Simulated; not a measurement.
## Ta16Al: geometry relaxation (part 3 of 3)

The same run, continued: Ta16Al (slab, 17 atoms in the cell); DFT PBE+D3(BJ), scalar-relativistic, plane waves, PAW, no spin polarisation; cutoff 420 eV, 5×5×1 k-mesh, Gaussian smearing of 0.1 eV. The structure derives from an entry of the Crystallography Open Database. The input holds or restrains some coordinates. It belongs to a series of runs on one base structure; here: Al put at a top Ta site.

Geometry of the input (Å; fractional positions):
```
5.9137  0.0000  0.0000
0.0000  5.9137  0.0000
0.0000  0.0000  25.2724
Ta 0.2500  0.2500  0.3363
Ta 0.2500  0.7500  0.3363
Ta 0.7500  0.2500  0.3363
Ta 0.7500  0.7500  0.3363
Ta 0.5000  0.5000  0.4191
Ta 0.5000  0.0000  0.4191
Ta 0.0000  0.5000  0.4191
Ta 0.0000  0.0000  0.4191
Ta 0.7500  0.7500  0.5069
Ta 0.7500  0.2500  0.5069
Ta 0.2500  0.7500  0.5069
Ta 0.2500  0.2500  0.5069
Ta 0.0000  0.0000  0.5872
Ta 0.0000  0.5000  0.5872
Ta 0.5000  0.0000  0.5872
Ta 0.5000  0.5000  0.5872
Al 0.0000  0.0000  0.7028
```

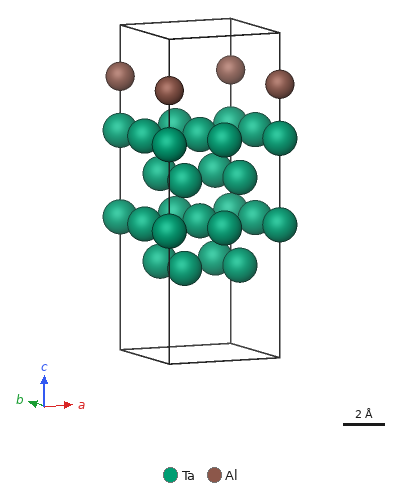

Fig. 1: The geometry at step 4 of the log (spheres-only view of the cell of the calculation, with the vacuum cut short, seen slightly off an axis).

Output, continued:
```
  k-point 2: bands = ["-64.3713", "-64.3697", "-64.2357", "-64.2247", "-64.2012", "-64.1912", "-64.1529", "-63.9178", "-63.9069", "-63.8888", "-63.8713", "-63.8652", "-63.8603", "-63.8489", "-63.8474", "-63.8388", "-31.0807", "-31.0444", "-31.0313", "-31.0259", "-31.0120", "-31.0012", "-30.9505", "-30.9383", "-30.9338", "-30.9218", "-30.9093", "-30.8962", "-30.8741", "-30.8616", "-30.7578", "-30.7257", "-30.7152", "-30.6473", "-30.6196", "-30.6192", "-30.5613", "-30.5461", "-30.5132", "-30.5043", "-30.4675", "-30.4521", "-30.4178", "-30.4148", "-30.3905", "-30.3881", "-30.3768", "-30.3621", "-30.3250", "-30.3204", "-30.2774", "-30.2578", "-30.2557", "-30.2474", "-30.2423", "-30.2149", "-30.2043", "-30.1681", "-30.1391", "-30.1251", "-30.1092", "-30.1019", "-30.0365", "-30.0230", "-2.9485", "-1.9809", "-1.8465", "-1.2043", "-0.6858", "-0.2168", "0.0817", "0.1572", "0.2247", "0.2430", "0.2778", "0.3346", "0.5967", "0.8334", "0.8366", "0.8814", "0.8820", "1.2764", "1.4260", "1.4298", "1.5964", "1.7245", "1.7274", "1.7975", "1.7997", "1.8505", "2.3158", "2.3449", "2.4615", "2.5308", "2.7952", "2.9547", "2.9959", "3.1221", "3.1991", "3.2301", "3.2478", "3.3354", "3.5710", "3.6136", "3.7010", "3.9387", "4.0912", "4.1199", "4.1782", "4.1874", "4.2758", "4.3305", "4.3514", "4.6686", "4.7462", "4.7631", "4.7736", "4.8115", "4.8303", "4.9736", "5.1168", "5.1361", "5.1502", "5.2981", "5.4326", "5.4848", "5.6067"]
  k-point 5: bands = ["-64.3699", "-64.3694", "-64.2238", "-64.2131", "-64.2131", "-64.2028", "-64.1541", "-63.9137", "-63.8983", "-63.8811", "-63.8805", "-63.8620", "-63.8604", "-63.8553", "-63.8510", "-63.8439", "-31.0186", "-31.0160", "-30.9238", "-30.8973", "-30.8970", "-30.8958", "-30.8915", "-30.8848", "-30.8733", "-30.8643", "-30.8394", "-30.8262", "-30.8243", "-30.8063", "-30.7690", "-30.7080", "-30.6916", "-30.6801", "-30.6519", "-30.6371", "-30.6263", "-30.6215", "-30.5812", "-30.5605", "-30.5524", "-30.5234", "-30.5096", "-30.4606", "-30.4349", "-30.4270", "-30.3730", "-30.3497", "-30.3332", "-30.2958", "-30.2866", "-30.2843", "-30.2671", "-30.2486", "-30.2326", "-30.2156", "-30.1966", "-30.1960", "-30.1778", "-30.1749", "-30.1646", "-30.1487", "-30.1448", "-30.1172", "-2.0475", "-1.2894", "-1.1163", "-1.0192", "-0.5961", "-0.4424", "-0.1815", "-0.0047", "0.4992", "0.6760", "0.9037", "0.9495", "1.0591", "1.1308", "1.3650", "1.3941", "1.4042", "1.6066", "1.7712", "1.8563", "1.8646", "1.8955", "2.0553", "2.1206", "2.1435", "2.2450", "2.2640", "2.3187", "2.3898", "2.4133", "2.4179", "2.5467", "2.5861", "2.6284", "2.7961", "2.8181", "3.0112", "3.0458", "3.1100", "3.2557", "3.3369", "3.7979", "3.8026", "3.9403", "4.0325", "4.0747", "4.1011", "4.1558", "4.2362", "4.2407", "4.3772", "4.4584", "4.5006", "4.6004", "4.7802", "4.8233", "4.8778", "5.1700", "5.1761", "5.2040", "5.3369", "5.3516", "5.4226"]
--- Relaxed structure (6 steps of the walk, 6 accepted, 0 SCFs on fresh bases) ---
  F+E_penalty+E_count = -159446.12532098 eV   max|allowed force component| = 2.702e-2 eV/Å
  atoms:
    - { symbol: Ta, position: [0.25, 0.25, 0.3363352204999999] }
    - { symbol: Ta, position: [0.25, 0.7500000000000001, 0.3363352204999999] }
    - { symbol: Ta, position: [0.7500000000000001, 0.25, 0.3363352204999999] }
    - { symbol: Ta, position: [0.7500000000000001, 0.7500000000000001, 0.3363352204999999] }
    - { symbol: Ta, position: [0.5, 0.5, 0.4190658405] }
    - { symbol: Ta, position: [0.5, 0.0, 0.4190658405] }
    - { symbol: Ta, position: [0.0, 0.5, 0.4190658405] }
    - { symbol: Ta, position: [0.0, 0.0, 0.4190658405] }
    - { symbol: Ta, position: [0.7500192546296336, 0.7500192546296336, 0.5076213007126781] }
    - { symbol: Ta, position: [0.7500192546296336, 0.24998074537036663, 0.5076213007126781] }
    - { symbol: Ta, position: [0.24998074537036663, 0.7500192546296336, 0.5076213007126781] }
    - { symbol: Ta, position: [0.24998074537036663, 0.24998074537036663, 0.5076213007126781] }
    - { symbol: Ta, position: [3.9080839236748995e-34, 0.0, 0.5877182116237523] }
    - { symbol: Ta, position: [2.931062942756175e-34, 0.5, 0.5911538974281261] }
    - { symbol: Ta, position: [0.5, 0.0, 0.5911538974281261] }
    - { symbol: Ta, position: [0.5, 0.5, 0.5862038666473124] }
    - { symbol: Al, position: [4.559431244287383e-34, 0.0, 0.6923298684759552] }
```

Trajectory as extended XYZ (Å, eV, eV/Å), 6 frames, from step=1 to step=6:
```
17
Lattice="5.9137 0.0000 0.0000 0.0000 5.9137 0.0000 0.0000 0.0000 25.2724" Properties=species:S:1:pos:R:3:forces:R:3 step=1 energy=-159445.94911
Ta    1.4784    1.4784    8.5000   -0.0025  -0.0025   0.4130
Ta    1.4784    4.4353    8.5000   -0.0025   0.0025   0.4130
Ta    4.4353    1.4784    8.5000    0.0025  -0.0025   0.4130
Ta    4.4353    4.4353    8.5000    0.0025   0.0025   0.4130
Ta    2.9568    2.9568   10.5908    0.0000   0.0000  -0.5566
Ta    2.9568    0.0000   10.5908    0.0000   0.0000  -0.4987
Ta    0.0000    2.9568   10.5908    0.0000   0.0000  -0.4987
Ta    0.0000    0.0000   10.5908    0.0000   0.0000  -0.4702
Ta    4.4353    4.4353   12.8099   -0.0309  -0.0309  -0.1309
Ta    4.4353    1.4784   12.8099   -0.0309   0.0309  -0.1309
Ta    1.4784    4.4353   12.8099    0.0309  -0.0309  -0.1309
Ta    1.4784    1.4784   12.8099    0.0309   0.0309  -0.1309
Ta    0.0000    0.0000   14.8410    0.0000   0.0000   0.6987
Ta    0.0000    2.9568   14.8410    0.0000   0.0000   0.5226
Ta    2.9568    0.0000   14.8410    0.0000   0.0000   0.5226
Ta    2.9568    2.9568   14.8410    0.0000   0.0000   0.0178
Al    0.0000    0.0000   17.7610    0.0000   0.0000  -0.8650
17
Lattice="5.9137 0.0000 0.0000 0.0000 5.9137 0.0000 0.0000 0.0000 25.2724" Properties=species:S:1:pos:R:3:forces:R:3 step=2 energy=-159446.00914
Ta    1.4784    1.4784    8.5000    0.0039   0.0039   0.3874
Ta    1.4784    4.4353    8.5000    0.0039  -0.0039   0.3874
Ta    4.4353    1.4784    8.5000   -0.0039   0.0039   0.3874
Ta    4.4353    4.4353    8.5000   -0.0039  -0.0039   0.3874
Ta    2.9568    2.9568   10.5908    0.0000   0.0000  -0.3791
Ta    2.9568    0.0000   10.5908    0.0000   0.0000  -0.4365
Ta    0.0000    2.9568   10.5908    0.0000   0.0000  -0.4365
Ta    0.0000    0.0000   10.5908    0.0000   0.0000  -0.1526
Ta    4.4259    4.4259   12.8374    0.0078   0.0078   0.2893
Ta    4.4259    1.4878   12.8374    0.0078  -0.0078   0.2893
Ta    1.4878    4.4259   12.8374   -0.0078   0.0078   0.2893
Ta    1.4878    1.4878   12.8374   -0.0078  -0.0078   0.2893
Ta    0.0000    0.0000   14.8409    0.0000   0.0000   0.6535
Ta    0.0000    2.9568   15.0318    0.0000   0.0000  -0.6349
Ta    2.9568    0.0000   15.0318    0.0000   0.0000  -0.6349
Ta    2.9568    2.9568   14.8944    0.0000   0.0000  -0.0759
Al    0.0000    0.0000   17.6438    0.0000   0.0000  -0.6097
17
Lattice="5.9137 0.0000 0.0000 0.0000 5.9137 0.0000 0.0000 0.0000 25.2724" Properties=species:S:1:pos:R:3:forces:R:3 step=3 energy=-159446.11467
Ta    1.4784    1.4784    8.5000    0.0039   0.0039   0.4001
Ta    1.4784    4.4353    8.5000    0.0039  -0.0039   0.4001
Ta    4.4353    1.4784    8.5000   -0.0039   0.0039   0.4001
Ta    4.4353    4.4353    8.5000   -0.0039  -0.0039   0.4001
Ta    2.9568    2.9568   10.5908    0.0000   0.0000  -0.4597
Ta    2.9568    0.0000   10.5908    0.0000   0.0000  -0.4131
Ta    0.0000    2.9568   10.5908    0.0000   0.0000  -0.4131
Ta    0.0000    0.0000   10.5908    0.0000   0.0000  -0.2351
Ta    4.4286    4.4286   12.8363    0.0210   0.0210   0.0016
Ta    4.4286    1.4851   12.8363    0.0210  -0.0210   0.0016
Ta    1.4851    4.4286   12.8363   -0.0210   0.0210   0.0016
Ta    1.4851    1.4851   12.8363   -0.0210  -0.0210   0.0016
Ta    0.0000    0.0000   14.8447    0.0000   0.0000  -0.1520
Ta    0.0000    2.9568   14.9449    0.0000   0.0000  -0.0183
Ta    2.9568    0.0000   14.9449    0.0000   0.0000  -0.0183
Ta    2.9568    2.9568   14.8764    0.0000   0.0000  -0.1583
Al    0.0000    0.0000   17.4492    0.0000   0.0000   0.2611
17
Lattice="5.9137 0.0000 0.0000 0.0000 5.9137 0.0000 0.0000 0.0000 25.2724" Properties=species:S:1:pos:R:3:forces:R:3 step=4 energy=-159446.12349
Ta    1.4784    1.4784    8.5000    0.0056   0.0056   0.4045
Ta    1.4784    4.4353    8.5000    0.0056  -0.0056   0.4045
Ta    4.4353    1.4784    8.5000   -0.0056   0.0056   0.4045
Ta    4.4353    4.4353    8.5000   -0.0056  -0.0056   0.4045
Ta    2.9568    2.9568   10.5908    0.0000   0.0000  -0.4520
Ta    2.9568    0.0000   10.5908    0.0000   0.0000  -0.4363
Ta    0.0000    2.9568   10.5908    0.0000   0.0000  -0.4363
Ta    0.0000    0.0000   10.5908    0.0000   0.0000  -0.2919
Ta    4.4332    4.4332   12.8307    0.0141   0.0141   0.0004
Ta    4.4332    1.4805   12.8307    0.0141  -0.0141   0.0004
Ta    1.4805    4.4332   12.8307   -0.0141   0.0141   0.0004
Ta    1.4805    1.4805   12.8307   -0.0141  -0.0141   0.0004
Ta    0.0000    0.0000   14.8571    0.0000   0.0000   0.0494
Ta    0.0000    2.9568   14.9304    0.0000   0.0000   0.0333
Ta    2.9568    0.0000   14.9304    0.0000   0.0000   0.0333
Ta    2.9568    2.9568   14.8482    0.0000   0.0000  -0.0388
Al    0.0000    0.0000   17.5224    0.0000   0.0000  -0.0804
17
Lattice="5.9137 0.0000 0.0000 0.0000 5.9137 0.0000 0.0000 0.0000 25.2724" Properties=species:S:1:pos:R:3:forces:R:3 step=5 energy=-159446.12502
Ta    1.4784    1.4784    8.5000    0.0079   0.0079   0.4050
Ta    1.4784    4.4353    8.5000    0.0079  -0.0079   0.4050
Ta    4.4353    1.4784    8.5000   -0.0079   0.0079   0.4050
Ta    4.4353    4.4353    8.5000   -0.0079  -0.0079   0.4050
Ta    2.9568    2.9568   10.5908    0.0000   0.0000  -0.4170
Ta    2.9568    0.0000   10.5908    0.0000   0.0000  -0.4414
Ta    0.0000    2.9568   10.5908    0.0000   0.0000  -0.4414
Ta    0.0000    0.0000   10.5908    0.0000   0.0000  -0.3133
Ta    4.4369    4.4369   12.8299   -0.0194  -0.0194   0.0123
Ta    4.4369    1.4768   12.8299   -0.0194   0.0194   0.0123
Ta    1.4768    4.4369   12.8299    0.0194  -0.0194   0.0123
Ta    1.4768    1.4768   12.8299    0.0194   0.0194   0.0123
Ta    0.0000    0.0000   14.8598    0.0000   0.0000  -0.0104
Ta    0.0000    2.9568   14.9351    0.0000   0.0000   0.0072
Ta    2.9568    0.0000   14.9351    0.0000   0.0000   0.0072
Ta    2.9568    2.9568   14.8347    0.0000   0.0000  -0.0575
Al    0.0000    0.0000   17.5049    0.0000   0.0000  -0.0026
17
Lattice="5.9137 0.0000 0.0000 0.0000 5.9137 0.0000 0.0000 0.0000 25.2724" Properties=species:S:1:pos:R:3:forces:R:3 step=6 energy=-159446.12532
Ta    1.4784    1.4784    8.5000    0.0091   0.0091   0.4056
Ta    1.4784    4.4353    8.5000    0.0091  -0.0091   0.4056
Ta    4.4353    1.4784    8.5000   -0.0091   0.0091   0.4056
Ta    4.4353    4.4353    8.5000   -0.0091  -0.0091   0.4056
Ta    2.9568    2.9568   10.5908    0.0000   0.0000  -0.4274
Ta    2.9568    0.0000   10.5908    0.0000   0.0000  -0.4554
Ta    0.0000    2.9568   10.5908    0.0000   0.0000  -0.4554
Ta    0.0000    0.0000   10.5908    0.0000   0.0000  -0.2857
Ta    4.4354    4.4354   12.8288    0.0270   0.0270   0.0063
Ta    4.4354    1.4783   12.8288    0.0270  -0.0270   0.0063
Ta    1.4783    4.4354   12.8288   -0.0270   0.0270   0.0063
Ta    1.4783    1.4783   12.8288   -0.0270  -0.0270   0.0063
Ta    0.0000    0.0000   14.8531    0.0000   0.0000   0.0135
Ta    0.0000    2.9568   14.9399    0.0000   0.0000  -0.0182
Ta    2.9568    0.0000   14.9399    0.0000   0.0000  -0.0182
Ta    2.9568    2.9568   14.8148    0.0000   0.0000   0.0184
Al    0.0000    0.0000   17.4968    0.0000   0.0000  -0.0195
```

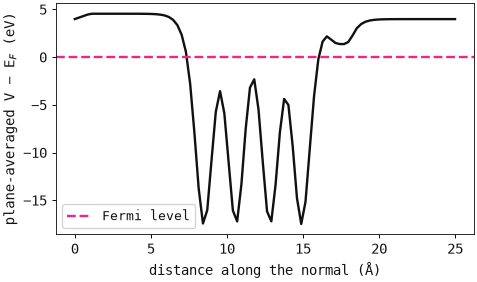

Fig. 2: Plane average of the electrostatic potential energy of an electron across the cell, from the Fermi level. The vacuum level lies 3.98 eV above the Fermi level on the upper side and 4.55 eV on the lower.

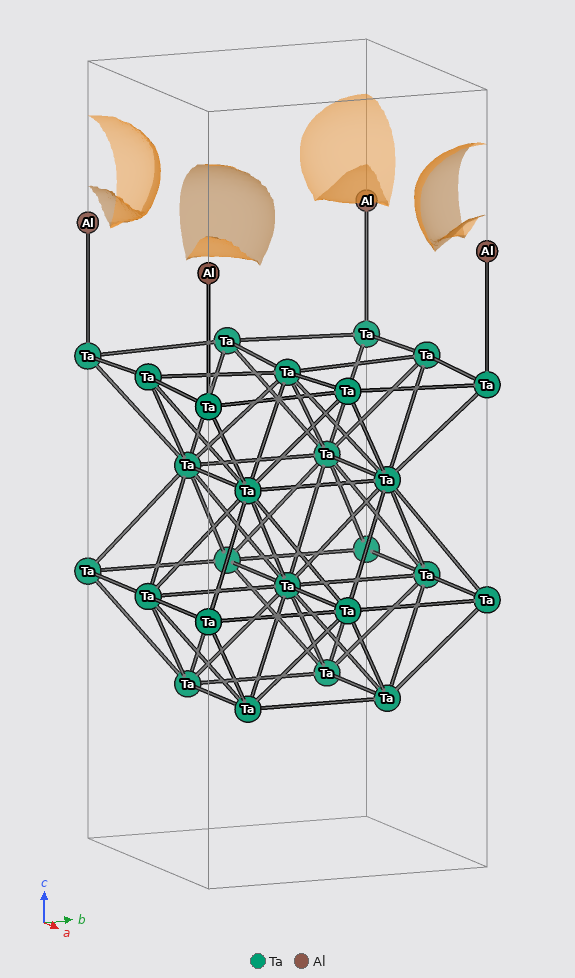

Fig. 3: Isosurface of the ELF at 0.85 (orange), seen slightly off an axis. Only the valence region is drawn (cores and ρ < 0.01 e/Å³ removed). Sticks mark near contacts. Along the contacts the grid gives the following. Ta–Al (2.64 Å): the ELF is about 0.35 at the midpoint, as expected for nearly free electrons, as in a simple metal. Ta–Ta (2.88 Å): the ELF is about 0.30 at the midpoint; no shared electron pair. The fields are those of the smooth PAW valence density.

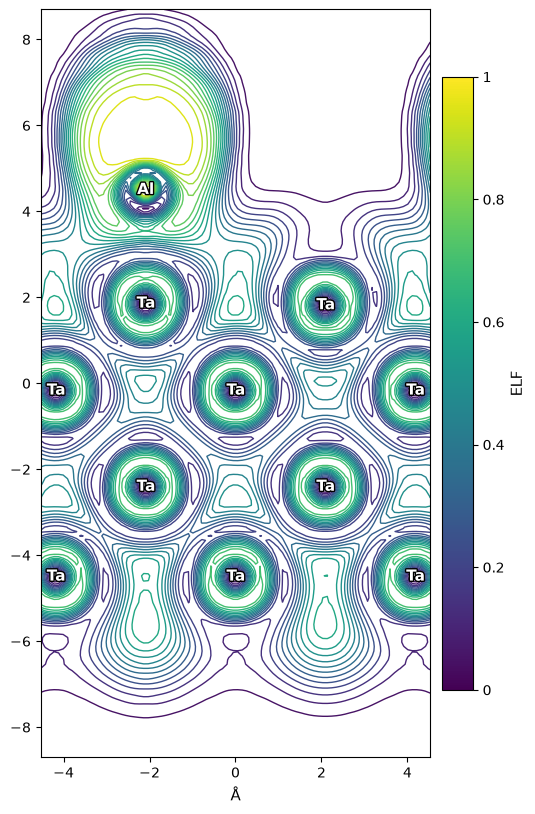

Fig. 4: Electron localisation function on the (11̄0) plane of the calculation cell, a cut from vacuum to vacuum. Ta–Al (2.64 Å): the ELF is about 0.35 at the midpoint, which marks nearly free electrons, as in a simple metal. Ta–Ta (2.91 Å): the ELF is about 0.30 at the midpoint (no shared electron pair). Ta–Ta (2.96 Å): the ELF is about 0.30 at the midpoint (no localised pair between them). The strong features right at Ta lie inside the PAW spheres (semicore, d or f shells) and say nothing about bonding.

The PBE+D3(BJ) relaxation behind this (17 atoms in its input) took 2.1 min (wall time) on 2 threads of Intel Xeon 6975P-C (Granite Rapids), with a peak memory of 1.7 GiB. The command was `dft run input.yaml --threads 2 --pin off --max-ram 5120MiB --backend cpu --events-out ev --progress --plain --runs-dir out`. The host was shared, so the time is rough. The program was a development build.
